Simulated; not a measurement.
**Single-point calculation of In$_{2}$Se$_{3}$**

The run: single-point calculation of In$_{2}$Se$_{3}$ (slab, 5 atoms in the cell). Method and program: DFT PBE, spin-orbit coupling, plane waves, PAW; levels and slopes on a dense k mesh at the converged density.

The structure derives from an entry of the Crystallography Open Database. Figures and captions count atoms from 1; the log counts them from 0 in places.

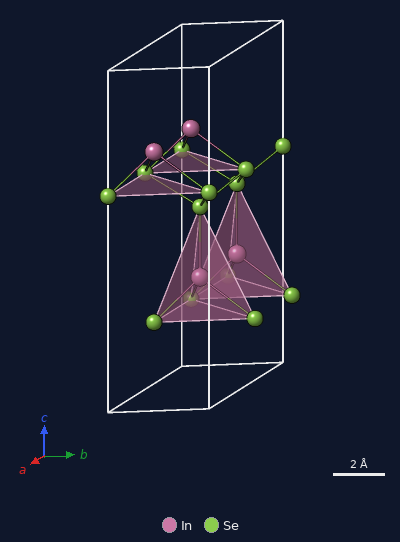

The structure as given in the input (polyhedral view of the 2 × 1 repeat of the cell, with the vacuum cut short, seen slightly off an axis; polyhedra are completed across the faces of the cell).

**Input file**
```yaml
crystal:
  lattice:
    - [4.04999875, 0.0, 0.0]
    - [-2.02499938, 3.5074018, 0.0]
    - [0.0, 0.0, 19.96234]
  atoms:
    - { symbol: In, position: [0.33333333, 0.66666667, 0.39959544] }
    - { symbol: In, position: [0.66666667, 0.33333333, 0.67438687] }
    - { symbol: Se, position: [0.33333333, 0.66666667, 0.54371682] }
    - { symbol: Se, position: [0.0, 0.0, 0.60184578] }
    - { symbol: Se, position: [0.66666667, 0.33333333, 0.32561313] }
basis:
  ecutwfc: 420
kpoints:
  mp_grid: { grid: [18, 18, 1] }
hamiltonian:
  xc: pbe
scf:
  occupations: { method: gaussian, width: 0.05 }
output:
  forces: true
  eigenvalues: true
  eigenstates:
    nscf_kmesh: { grid: [30, 30, 1] }
    top_band: c12
    de_dk: true
    localisation: true
checkpoint:
  write: ck
  compress: false
  write_wavefunctions: false
  write_every: 100000
magnetization:
  noncollinear: true
  spin_orbit: true
```

Hardware: 2 threads of Intel Xeon (Granite Rapids), 64 GiB of memory available, shared host.

Launched with:
```bash
dft run input.yaml --threads 2 --pin off --max-ram 5120MiB --backend cpu --events-out ev --progress --plain --runs-dir out
```

**Log**
```
Engine: dft, x86_64-unknown-linux-gnu
Pseudopotentials: kind: paw_fr
Pseudopotential: In, paw_fr, valence charge 13, recommended cutoff 420 eV (normal), In.paw#standard-fr
Pseudopotential: Se, paw_fr, valence charge 16, recommended cutoff 420 eV (normal), Se.paw#standard-fr
Functional definition: PBE
  parameter kappa = 0.804
  parameter beta = 0.06672455060314922
  exchange = pbe_x(kappa = kappa, mu = beta*pi^2/3)
  correlation = pbe_c(beta = beta)
non-collinear run that drives no moment, with spin-orbit: no starting moment large enough to seed its density (crystal.atoms[].spin), no starting occupations that ask for one, no magnetisation constraint and no magnetic field, so the semilocal B_xc is pinned to zero
Crystal: 5 atoms, lattice volume = 283.564 Å³
Basis set: ecut = 420 eV, 5539 PW (Γ), exchange–correlation on 60×60×270 points (8 copies of the dense FFT grid, shifted against one another)
Bands: 90, of which v1, the nominal top of the filled ones, is band 74 counted from 1 (73 counted from 0)
Symmetry: 6 space group operations + 6 with time reversal
Magnetic group: BNS 156.50 (UNI 1280), of the structure as read, at distance tolerance 6.6e-5 Å
k-points: 37 of 324 (time reversal used)
Projection manifold: j_resolved (fully-relativistic pseudo-atomic orbitals)
Non-local potential: In, projectors of the file, l = 0: 2, l = 1: 4, l = 2: 4, l = 3: 4
Non-local potential: Se, projectors of the file, l = 0: 2, l = 1: 4, l = 2: 6, l = 3: 2
PAW form: soft (Blöchl's): semilocal exchange-correlation on the pseudo side does not see the compensation charge
PAW one-centre angular grid: In, 590 points (default); XC on 64 Gauss nodes
PAW one-centre angular grid: Se, 590 points (default); XC on 96 Gauss nodes
Initial density: superposition of atomic densities (neutral atoms: chi_scale 0, normalization atom)
Initial wavefunctions: pseudopotential atomic-orbital guess
Functional: x = pbe(κ = 0.804, μ = 0.2195149727645171), c = pbe(β = 0.06672455060314922)
iter 1 solved again at ethr=2.89e-3 eV; its pass at ethr=3.10e-3 eV (dr2=2.14e0 eV) is discarded
SCF iter   1: F=—  HF=-27607.011839 eV  |F-HF|=—  |Δ(HF+E_count)|=         —  Δρ=1.60e-2  dr2=2.15e0  dr2_m=0.00e0 (ungated)  ethr=2.89e-3  |M|=0.00e0 ∫|m|=0.00e0 μB  |m|>n=0.0e0 m-floor=0.0e0 τ_xc=0.0e0  β_m=1.00  ⟨swp⟩=2.0  Hψ=20161  notcnv=0
preconditioner: auto → LDOS  [metal: Δε(μ)=0.006 eV  Ē_g=12.786 eV  σ=0.050 eV  W_gap=0.06  n_scr=54 (ndim 8)  ℏωp=14.6 eV  f_vac=0.489  D(μ)=2.40/eV (n_scr^D=6)  β→1.0]
spin=Noncollinear: LDOS preconditioning applied to the charge; magnetization (m_x, m_y, m_z) channels mix plain (no charge-response kernel on spin).
SCF iter   2: F=—  HF=-27606.764390 eV  |F-HF|=—  |Δ(HF+E_count)|=   2.47e-1  Δρ=9.93e-3  dr2=7.90e-1  dr2_m=0.00e0 (ungated)  ethr=2.89e-3  |M|=0.00e0 ∫|m|=0.00e0 μB  |m|>n=0.0e0 m-floor=0.0e0 τ_xc=0.0e0  β_m=0.85  ⟨swp⟩=3.8  Hψ=6664  notcnv=0  defer=40
SCF iter   3: F=—  HF=-27606.628013 eV  |F-HF|=—  |Δ(HF+E_count)|=   1.36e-1  Δρ=3.66e-3  dr2=1.62e-1  dr2_m=0.00e0 (ungated)  ethr=1.07e-3  |M|=0.00e0 ∫|m|=0.00e0 μB  |m|>n=0.0e0 m-floor=0.0e0 τ_xc=0.0e0  β_m=0.70  ⟨swp⟩=3.0  Hψ=5655  notcnv=0  defer=374
SCF iter   4: F=—  HF=-27606.590833 eV  |F-HF|=—  |Δ(HF+E_count)|=   3.72e-2  Δρ=9.90e-4  dr2=6.93e-3  dr2_m=0.00e0 (ungated)  ethr=2.20e-4  |M|=0.00e0 ∫|m|=0.00e0 μB  |m|>n=0.0e0 m-floor=0.0e0 τ_xc=0.0e0  β_m=0.66  ⟨swp⟩=2.1  Hψ=4987  notcnv=0  defer=374
SCF iter   5: F=—  HF=-27606.589301 eV  |F-HF|=—  |Δ(HF+E_count)|=   1.53e-3  Δρ=2.60e-4  dr2=4.58e-4  dr2_m=0.00e0 (ungated)  ethr=9.36e-6  |M|=0.00e0 ∫|m|=0.00e0 μB  |m|>n=0.0e0 m-floor=0.0e0 τ_xc=0.0e0  β_m=0.73  ⟨swp⟩=2.0  Hψ=4531  notcnv=0  defer=374
SCF iter   6: F=—  HF=-27606.589308 eV  |F-HF|=—  |Δ(HF+E_count)|=   7.05e-6  Δρ=1.15e-4  dr2=1.38e-4  dr2_m=0.00e0 (ungated)  ethr=6.18e-7  |M|=0.00e0 ∫|m|=0.00e0 μB  |m|>n=0.0e0 m-floor=0.0e0 τ_xc=0.0e0  β_m=0.69  ⟨swp⟩=2.6  Hψ=5388  notcnv=0  defer=374
SCF iter   7: F=—  HF=-27606.589289 eV  |F-HF|=—  |Δ(HF+E_count)|=   1.88e-5  Δρ=4.23e-5  dr2=1.69e-5  dr2_m=0.00e0 (ungated)  ethr=1.86e-7  |M|=0.00e0 ∫|m|=0.00e0 μB  |m|>n=0.0e0 m-floor=0.0e0 τ_xc=0.0e0  β_m=0.76  ⟨swp⟩=2.8  Hψ=5020  notcnv=0  defer=374
SCF iter   8: F=—  HF=-27606.589291 eV  |F-HF|=—  |Δ(HF+E_count)|=   2.14e-6  Δρ=1.93e-5  dr2=2.42e-6  dr2_m=0.00e0 (ungated)  ethr=2.28e-8  |M|=0.00e0 ∫|m|=0.00e0 μB  |m|>n=0.0e0 m-floor=0.0e0 τ_xc=0.0e0  β_m=0.74  ⟨swp⟩=2.0  Hψ=3646  notcnv=0  defer=374
SCF iter   9: F=—  HF=-27606.589340 eV  |F-HF|=—  |Δ(HF+E_count)|=   4.94e-5  Δρ=7.38e-6  dr2=4.77e-7  dr2_m=0.00e0 (ungated)  ethr=3.26e-9  |M|=0.00e0 ∫|m|=0.00e0 μB  |m|>n=0.0e0 m-floor=0.0e0 τ_xc=0.0e0  β_m=0.73  ⟨swp⟩=2.0  Hψ=4877  notcnv=0  defer=374
SCF iter  10: F=—  HF=-27606.589340 eV  |F-HF|=—  |Δ(HF+E_count)|=   1.44e-8  Δρ=2.24e-6  dr2=2.40e-8  dr2_m=0.00e0 (ungated)  ethr=6.44e-10  |M|=0.00e0 ∫|m|=0.00e0 μB  |m|>n=0.0e0 m-floor=0.0e0 τ_xc=0.0e0  β_m=0.73  ⟨swp⟩=2.0  Hψ=3709  notcnv=0  defer=374
SCF iter  11: F=—  HF=-27606.589340 eV  |F-HF|=—  |Δ(HF+E_count)|=   9.04e-9  Δρ=1.16e-6  dr2=5.19e-9  dr2_m=0.00e0 (ungated)  ethr=3.25e-11  |M|=0.00e0 ∫|m|=0.00e0 μB  |m|>n=0.0e0 m-floor=0.0e0 τ_xc=0.0e0  β_m=0.71  ⟨swp⟩=2.0  Hψ=5560  notcnv=0  defer=374
SCF iter  12: F=—  HF=-27606.589340 eV  |F-HF|=—  |Δ(HF+E_count)|=   1.89e-9  Δρ=3.01e-7  dr2=4.69e-10  dr2_m=0.00e0 (ungated)  ethr=7.01e-12  |M|=0.00e0 ∫|m|=0.00e0 μB  |m|>n=0.0e0 m-floor=0.0e0 τ_xc=0.0e0  β_m=0.77  ⟨swp⟩=2.0  Hψ=4543  notcnv=0  defer=374
SCF iter  13: F=—  HF=-27606.589340 eV  |F-HF|=—  |Δ(HF+E_count)|=  1.02e-10  Δρ=8.52e-8  dr2=6.40e-11  dr2_m=0.00e0 (ungated)  ethr=1.00e-12  |M|=0.00e0 ∫|m|=0.00e0 μB  |m|>n=0.0e0 m-floor=0.0e0 τ_xc=0.0e0  β_m=0.73  ⟨swp⟩=2.0  Hψ=3728  notcnv=0  defer=374
SCF iter  14: F=-27606.589340 eV  HF=-27606.589340 eV  |F-HF|=4.00e-11  |Δ(HF+E_count)|=  1.02e-10  Δρ=2.64e-8  dr2=5.24e-12  dr2_m=0.00e0 (ungated)  ethr=1.00e-12  |M|=0.00e0 ∫|m|=0.00e0 μB  |m|>n=0.0e0 m-floor=0.0e0 τ_xc=0.0e0  ⟨swp⟩=14.7  Hψ=19092  notcnv=0
SCF 1 converged in 14 iterations: F = -27606.589340 eV  dr2 = 5.24e-12
  greatest PAW one-centre occupation: 0.999 electrons in one spin orbital (limit 2), on the Se atom at site 3 (counted from 0), in its partial waves of l = 2
```

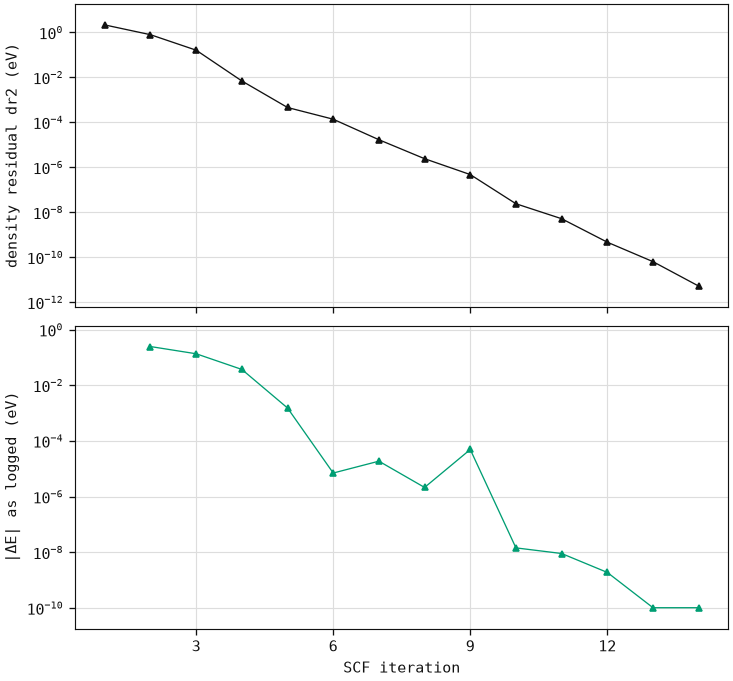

Convergence of the self-consistent field: density residual dr2 and size of the energy change against the SCF iteration. The residual falls at every step.

```
NSCF: frozen V_eff on 91 k-points
SCF converged after 14 iterations
Magnetization: |M| = 0.0000 μB,  M = (+0.0000, +0.0000, +0.0000) μB
Absolute magnetization: 0.0000 μB (∫|m|)
  site 0: m = (+0.0000, +0.0000, +0.0000) μB, |m| = 0.0000 μB  (R = 1.14 Å)
  site 1: m = (+0.0000, +0.0000, +0.0000) μB, |m| = 0.0000 μB  (R = 1.13 Å)
  site 2: m = (+0.0000, +0.0000, +0.0000) μB, |m| = 0.0000 μB  (R = 1.08 Å)
  site 3: m = (+0.0000, +0.0000, +0.0000) μB, |m| = 0.0000 μB  (R = 1.08 Å)
  site 4: m = (+0.0000, +0.0000, +0.0000) μB, |m| = 0.0000 μB  (R = 1.14 Å)
Free energy (F): -27606.589340 eV
Harris-Foulkes:  -27606.589340 eV  (|F-HF|=4.00e-11)
Internal energy: -27606.585720 eV  (E = F + TS)
E sigma→0 (E₀):  -27606.587530 eV
Entropy (-TS):   -0.003621 eV (-0.724 meV/atom)
Fermi energy:    1.649076 eV
--- Per-component energies (eV) ---
  E_band       = -1750.907401
  E_kinetic    = 838.996494
  E_local      = -45955.306856  (includes V_loc(G=0)·N_el)
  E_nonlocal   = -1050.251076
  E_hartree    = 22427.835199
  E_xc         = -743.239213
  E_vxc        = -492.451428  (∫ρ·V_xc dr)
  E_paw        = -14046.917932  (= ΣΔE_a)
  E_vpaw       = 52.436466  (= ΣTr[D̂ρ^β])
  E_aug_tail   = -0.001728  (compensation charges beyond the density's cutoff)
  E_ewald      = 10922.299391
  E_smearing   = -0.003621  (= −TS)
  E_closure    = 0.000000  (closes the sum)
  Σ components = -27606.589340   (vs F -27606.589340, Δ=0.00e0)
--- Forces (eV/Å), atoms counted from 1 ---
  atom   1  In    -0.00000000     0.00000000    -0.35231437
  atom   2  In     0.00000000     0.00000000     0.85673305
  atom   3  Se     0.00000000     0.00000000    -2.63712351
  atom   4  Se     0.00000000    -0.00000000     1.08305937
  atom   5  Se    -0.00000000    -0.00000000     1.04964511
  max |Σ_I F_I| component: 3.57e-7 eV/Å
--- Band table (eV; the first three rows and the last of 37) ---
  k-point 0: bands = ["-47.3835", "-47.3835", "-47.3561", "-47.3561", "-47.0963", "-47.0963", "-47.0667", "-47.0667", "-46.4962", "-46.4962", "-46.4758", "-46.4758", "-46.4721", "-46.4721", "-46.4609", "-46.4609", "-46.4584", "-46.4584", "-46.2043", "-46.2043", "-46.1918", "-46.1918", "-46.1658", "-46.1658", "-45.5830", "-45.5830", "-45.5759", "-45.5759", "-45.5606", "-45.5606", "-14.2698", "-14.2698", "-13.5344", "-13.5344", "-13.4980", "-13.4980", "-13.3097", "-13.3097", "-13.2816", "-13.2816", "-12.7023", "-12.7023", "-12.6545", "-12.6545", "-12.6436", "-12.6436", "-12.4769", "-12.4769", "-12.4409", "-12.4409", "-12.4183", "-12.4183", "-11.4806", "-11.4806", "-9.7554", "-9.7554", "-3.8586", "-3.8586", "-3.5201", "-3.5201", "-2.3443", "-2.3443", "-2.0781", "-2.0781", "-0.9495", "-0.9495", "0.3494", "0.3494", "0.6451", "0.6451", "0.7742", "0.7742", "0.9892", "0.9892", "1.1334", "1.1334", "1.9122", "1.9122", "3.8405", "3.8405", "4.9467", "4.9467", "5.8093", "5.8093", "6.1180", "6.1180", "6.2784", "6.2784", "6.4565", "6.4565"]
  k-point 1: bands = ["-47.3834", "-47.3834", "-47.3561", "-47.3561", "-47.0964", "-47.0963", "-47.0667", "-47.0667", "-46.4962", "-46.4962", "-46.4758", "-46.4758", "-46.4722", "-46.4722", "-46.4609", "-46.4609", "-46.4584", "-46.4584", "-46.2043", "-46.2043", "-46.1918", "-46.1918", "-46.1658", "-46.1657", "-45.5830", "-45.5830", "-45.5759", "-45.5759", "-45.5606", "-45.5606", "-14.2479", "-14.2479", "-13.5354", "-13.5351", "-13.5021", "-13.4952", "-13.3102", "-13.3063", "-13.2803", "-13.2794", "-12.7102", "-12.6998", "-12.6574", "-12.6536", "-12.6447", "-12.6443", "-12.4812", "-12.4708", "-12.4404", "-12.4398", "-12.4193", "-12.4156", "-11.4571", "-11.4529", "-9.7709", "-9.7699", "-3.8589", "-3.8363", "-3.6759", "-3.6514", "-2.3684", "-2.3128", "-2.0845", "-2.0680", "-0.9158", "-0.8298", "0.1858", "0.2807", "0.5007", "0.5345", "0.5639", "0.6956", "0.9478", "1.0873", "1.2284", "1.2553", "2.0172", "2.0880", "3.9917", "4.0084", "4.9590", "5.0163", "5.7915", "5.8479", "5.9712", "6.0260", "6.2352", "6.3295", "6.4532", "6.4551"]
  k-point 2: bands = ["-47.3834", "-47.3834", "-47.3561", "-47.3560", "-47.0964", "-47.0963", "-47.0667", "-47.0667", "-46.4962", "-46.4962", "-46.4758", "-46.4758", "-46.4722", "-46.4722", "-46.4609", "-46.4609", "-46.4584", "-46.4584", "-46.2043", "-46.2042", "-46.1918", "-46.1918", "-46.1658", "-46.1657", "-45.5830", "-45.5830", "-45.5759", "-45.5759", "-45.5606", "-45.5606", "-14.1838", "-14.1837", "-13.5390", "-13.5370", "-13.5054", "-13.4947", "-13.3063", "-13.3029", "-13.2767", "-13.2698", "-12.7246", "-12.7020", "-12.6600", "-12.6574", "-12.6457", "-12.6450", "-12.4828", "-12.4653", "-12.4396", "-12.4345", "-12.4184", "-12.4109", "-11.3849", "-11.3784", "-9.8201", "-9.8179", "-4.0372", "-3.9789", "-3.7900", "-3.7803", "-2.4516", "-2.4180", "-2.0639", "-2.0064", "-0.8060", "-0.6674", "-0.1926", "-0.0497", "0.2131", "0.3489", "0.4071", "0.4247", "1.1438", "1.2306", "1.4102", "1.4346", "2.2490", "2.3496", "4.3127", "4.3826", "4.9381", "5.0515", "5.6663", "5.7499", "5.9415", "5.9452", "6.1801", "6.2851", "6.3824", "6.4035"]
  k-point 36: bands = ["-47.3833", "-47.3831", "-47.3561", "-47.3559", "-47.0962", "-47.0961", "-47.0667", "-47.0664", "-46.4959", "-46.4959", "-46.4758", "-46.4758", "-46.4727", "-46.4724", "-46.4606", "-46.4605", "-46.4583", "-46.4583", "-46.2045", "-46.2043", "-46.1921", "-46.1917", "-46.1661", "-46.1655", "-45.5830", "-45.5830", "-45.5759", "-45.5759", "-45.5604", "-45.5604", "-13.6043", "-13.5776", "-13.5218", "-13.5190", "-13.5138", "-13.5054", "-13.3285", "-13.2509", "-12.8343", "-12.7916", "-12.7847", "-12.7766", "-12.6862", "-12.6594", "-12.6554", "-12.6431", "-12.4877", "-12.4682", "-12.3993", "-12.3818", "-11.6614", "-11.6502", "-11.5739", "-11.5662", "-10.4674", "-10.4642", "-5.5128", "-5.4640", "-4.1197", "-4.0986", "-3.0680", "-3.0671", "-3.0199", "-2.9810", "-1.8298", "-1.7369", "-1.3460", "-1.2525", "-0.7471", "-0.6851", "0.4144", "0.4622", "1.7543", "1.8502", "2.5456", "2.5546", "2.8912", "2.9995", "4.0507", "4.0968", "4.1358", "4.1721", "5.2897", "5.3519", "5.7129", "5.7724", "6.2843", "6.2873", "7.5640", "7.6287"]
```

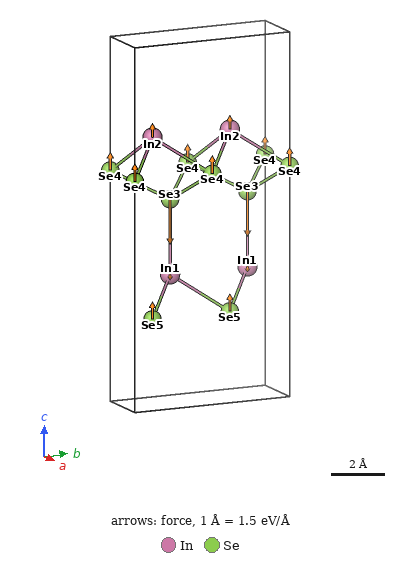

Forces on the atoms as orange arrows (ball-and-stick view of the 1 × 2 repeat of the cell, with the vacuum cut short, seen slightly off an axis; atoms are numbered from 1 in the order of the input). The largest act on Se3 (2.64 eV/Å); Se4 (1.08 eV/Å); Se5 (1.05 eV/Å); In2 (0.86 eV/Å). The geometry is not a stationary point of this energy.

**Results in brief**

```csv
quantity,value
outcome,converged
electrons treated,74
free energy,−27606.5893 eV
Fermi energy,1.649 eV
net moment of the cell,0.00 μB
integrated absolute moment,0.00 μB
largest force (length of the vector),2.637 eV/Å
wall time,4.6 min (CPU time 9.2 min)
peak memory,2.5 GiB
```
